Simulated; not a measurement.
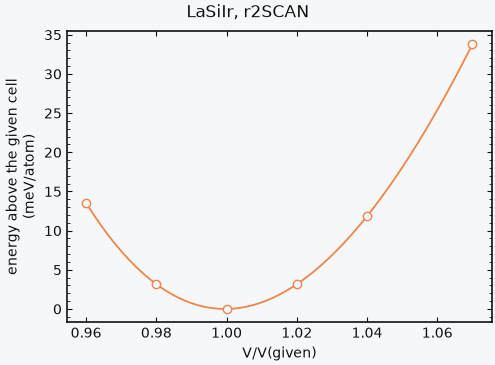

Plotted: energy above the given cell against V/V(given) for LaSiIr, space group P2_13 (No. 198).

The given structure:
```
La Si Ir
1.0
     6.41388    0.00000    0.00000
     0.00000    6.41388    0.00000
     0.00000    0.00000    6.41388
La Si Ir
4 4 4
Direct
  0.13916 0.13916 0.13916
  0.36084 0.86084 0.63916
  0.63916 0.36084 0.86084
  0.86084 0.63916 0.36084
  0.84331 0.84331 0.84331
  0.65669 0.15669 0.34331
  0.34331 0.65669 0.15669
  0.15669 0.34331 0.65669
  0.42415 0.42415 0.42415
  0.07585 0.57585 0.92415
  0.92415 0.07585 0.57585
  0.57585 0.92415 0.07585
```

Computed with an electronic-structure code: plane-wave density functional theory, PAW datasets, Gaussian smearing 0.05 eV: equation of state, the given cell scaled in volume with shape and atoms relaxed at each volume (as far as symmetry leaves them free); third-order Birch-Murnaghan fit. Level: r2SCAN, no spin polarisation.

- PAW set: soft_2
- wave cutoff: 500 eV
- k mesh: 4×4×4
- symmetry use: detected

V(given) is 21.99 Å³/atom.

From this curve and the settings, what does the calculation give for the pressure at the same points?

The pressure falls from 5.2 GPa at V/V(given) 0.96 to −6.4 GPa at 1.07, and changes sign near 1.00.

```
V/V(given)  pressure (GPa)
      0.96             5.2
      0.98             2.4
      1.00             0.0
      1.02            -2.2
      1.04            -4.1
      1.07            -6.4
```

Wall time of the runs with 12 atoms in the input, where recorded: r2SCAN relaxation (5 runs), 44 to 62 s each; r2SCAN single point, 83 s. They ran on 4 threads of Intel Xeon Platinum 8259CL (Skylake/Cascade Lake). Launch command: `dft run input.yaml --threads 4 --pin off --max-ram 8192MiB --backend cpu --events-out ev --progress --plain --runs-dir out`. The times give a sense of scale, and aren't a controlled comparison. The hosts were shared, and the program was a development build.
